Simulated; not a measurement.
**Energy of CsH along an even scaling of the cell**

System: CsH (Fm-3m, 2 atoms in the cell).
Method: Kohn-Sham DFT of a periodic cell, LDA, built-in PAW, no spin polarisation.

The 5 runs differ only in the geometry, by an even scaling of the cell at fixed fractional positions. The structure derives from an entry of the Crystallography Open Database.

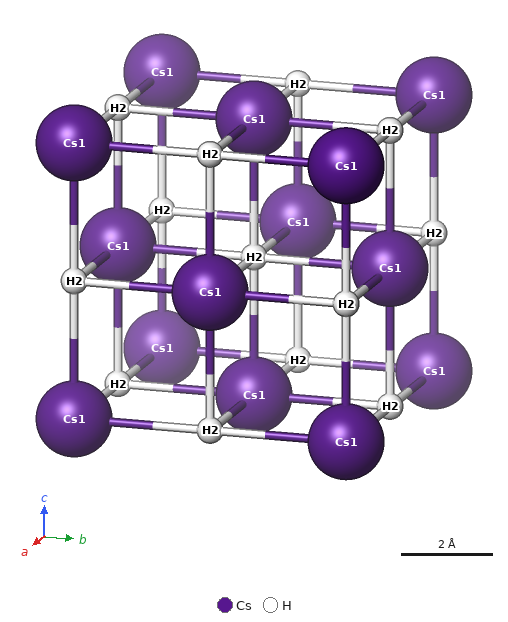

Figure 1. The structure of run 3 (ball-and-stick view of the cell 4 times as large as that of the calculation, set on its symmetry axes, seen slightly off an axis; atoms are numbered from 1 in the order of the input).

## Input of run 3
```yaml
crystal:
  lattice:
    - [0.0, 3.1666033822, 3.1666033822]
    - [3.1666033822, 0.0, 3.1666033822]
    - [3.1666033822, 3.1666033822, 0.0]
  atoms:
    - { symbol: Cs, position: [0.0, 0.0, 0.0] }
    - { symbol: H, position: [0.5, 0.5, 0.5] }
hamiltonian:
  xc: lda
  pseudopotentials: { kind: paw }
kpoints:
  mp_grid: { grid: [7, 7, 7] }
scf:
  occupations: { method: fermi_dirac, width: 0.05 }
output:
  forces: true
  stress: true
  eigenvalues: true
```

Command:
```bash
dft run input.yaml --threads 2 --pin off --max-ram 5632MiB --backend cpu --events-out ev --progress --plain --runs-dir out
```

Lattice vectors (Å) and fractional positions of run 3:
```
   0.000000    3.166603    3.166603
   3.166603    0.000000    3.166603
   3.166603    3.166603    0.000000
Cs  0.000000  0.000000  0.000000
H   0.500000  0.500000  0.500000
```

Run 4 differs from it as follows:
```diff
-    - [0.0, 3.1666033822, 3.1666033822]
-    - [3.1666033822, 0.0, 3.1666033822]
-    - [3.1666033822, 3.1666033822, 0.0]
+    - [0.0, 3.188, 3.188]
+    - [3.188, 0.0, 3.188]
+    - [3.188, 3.188, 0.0]
```

## Results, with one run withheld

```tsv
run	volume per atom (Å³)	free energy per atom, from the lowest run given (meV)	pressure (GPa)	gap on the mesh (eV)
1	30.457	0.00	−0.76	2.17
2	31.105	3.44	−0.94	2.19
3	31.753	7.58	−1.10	2.21
4	32.401	?	?	?
5	33.049	17.69	−1.38	2.25
```

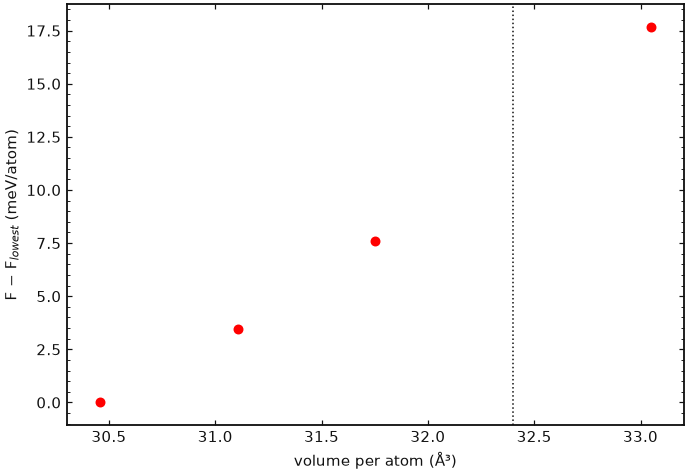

Figure 2. Free energy per atom of the runs given; the dotted line marks run 4.

Estimate the energy of run 4 from the others.

A quadratic polynomial in V^(−2/3) (the Birch–Murnaghan form), fitted to the 4 runs given, misses them by under 0.01 meV per atom. With x = V^(−2/3) − 0.10012 Å⁻², it reads F = 6.3175 − 3127.5 x + 2.1222e+05 x² (meV per atom). At run 4 it gives 12.35 meV per atom, and the run itself gives 12.35. The slope of the fit gives a pressure −dF/dV of −1.25 GPa there, and the run prints −1.25 GPa. The fit has no minimum inside this range. The gap on the mesh goes, without turning, from 2.17 eV in run 1 to 2.25 eV in run 5; run 4 has 2.24 eV. These are gaps of this functional on this mesh, which can miss the band edges; they aren't the measured gap.

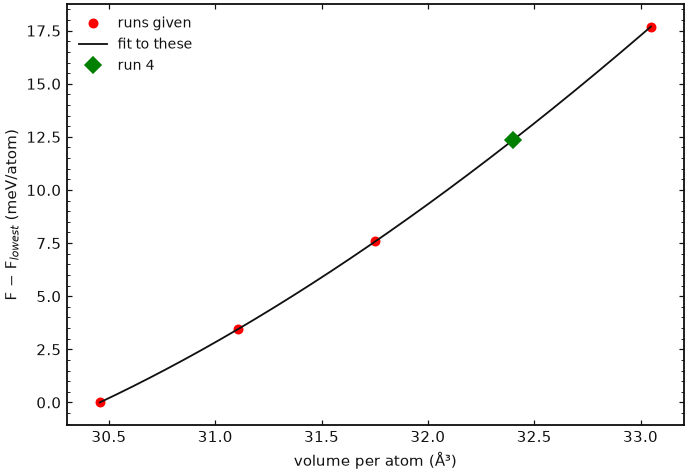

Figure 3. The fit and the withheld run.

## Output, shortened to warnings, some set-up lines, iterations and results (run 4)
```
Basis set: ecut = 420 eV, 1243 PW (Γ)
Symmetry: 48 space group operations
k-points: 20 of 343
Initial density: superposition of atomic densities (neutral atoms: chi_scale 0, normalization atom), corrected by the library's trained network
[...]
SCF iter   1: F=—  HF=-5520.906364 eV  |F-HF|=—  |Δ(HF+E_count)|=         —  Δρ=7.80e-3  dr2=4.28e-2  ethr=1.77e-3  ⟨swp⟩=6.2  Hψ=1504  notcnv=0
SCF iter   2: F=—  HF=-5520.891437 eV  |F-HF|=—  |Δ(HF+E_count)|=   1.49e-2  Δρ=1.46e-3  dr2=1.07e-3  ethr=4.28e-4  ⟨swp⟩=2.0  Hψ=408  notcnv=0
SCF iter   3: F=—  HF=-5520.891212 eV  |F-HF|=—  |Δ(HF+E_count)|=   2.24e-4  Δρ=4.92e-4  dr2=1.06e-4  ethr=1.07e-5  ⟨swp⟩=1.6  Hψ=191  notcnv=0
SCF iter   4: F=—  HF=-5520.891186 eV  |F-HF|=—  |Δ(HF+E_count)|=   2.62e-5  Δρ=5.34e-5  dr2=8.48e-7  ethr=1.06e-6  ⟨swp⟩=1.1  Hψ=182  notcnv=0
SCF iter   5: F=—  HF=-5520.891186 eV  |F-HF|=—  |Δ(HF+E_count)|=   2.21e-7  Δρ=4.17e-6  dr2=4.34e-9  ethr=8.48e-9  ⟨swp⟩=2.4  Hψ=280  notcnv=0
SCF iter   6: F=-5520.891186 eV  HF=-5520.891186 eV  |F-HF|=1.36e-11  |Δ(HF+E_count)|=  1.71e-10  Δρ=3.99e-7  dr2=8.47e-11  ethr=4.34e-11  ⟨swp⟩=1.4  Hψ=552  notcnv=0
SCF 1 converged in 6 iterations: F = -5520.891186 eV  dr2 = 8.47e-11
SCF converged after 6 iterations
Free energy (F): -5520.891186 eV
Harris-Foulkes:  -5520.891186 eV  (|F-HF|=1.36e-11)
Internal energy: -5520.891186 eV  (E = F + TS)
E sigma→0 (E₀):  -5520.891186 eV
Fermi energy:    4.094231 eV
--- Per-component energies (eV) ---
  E_band       = -62.787347
  E_kinetic    = 154.651948
  E_local      = -266.819902  (includes V_loc(G=0)·N_el)
  E_nonlocal   = 33.754638
  E_hartree    = 88.454496
  E_xc         = -181.247021
  E_vxc        = -137.627203  (∫ρ·V_xc dr)
  E_paw        = -4903.270150  (= ΣΔE_a)
  E_vpaw       = -23.654896  (= ΣTr[D̂ρ^β])
  E_aug_tail   = -0.001022  (compensation charges beyond the density's cutoff)
  E_ewald      = -446.684729
  E_core_change = 0.270556  (= ΣΔE_core)
  E_smearing   = -0.000000  (= −TS)
  E_closure    = 0.000000  (closes the sum)
  Σ components = -5520.891186   (vs F -5520.891186, Δ=0.00e0)
--- Forces (eV/Å), atoms counted from 1 ---
  atom   1  Cs    -0.00000000     0.00000000     0.00000000
  atom   2  H      0.00000000    -0.00000000    -0.00000000
  max |Σ_I F_I| component: 1.23e-30 eV/Å
--- Stress (GPa, compression-positive) ---
       -1.252107       0.000000      -0.000000
       -0.000000      -1.252107      -0.000000
       -0.000000       0.000000      -1.252107
  P = ⅓ Tr σ = -1.2521 GPa (-12.521 kbar)
```

Run times: 5 timed runs behind this (LDA single point; inputs of 2 atoms) needed 0.37 to 0.41 s of wall time each (median 0.37 s), on 2 threads of Intel Xeon 6975P-C (Granite Rapids). The hosts were shared with other jobs. The program was a development build.
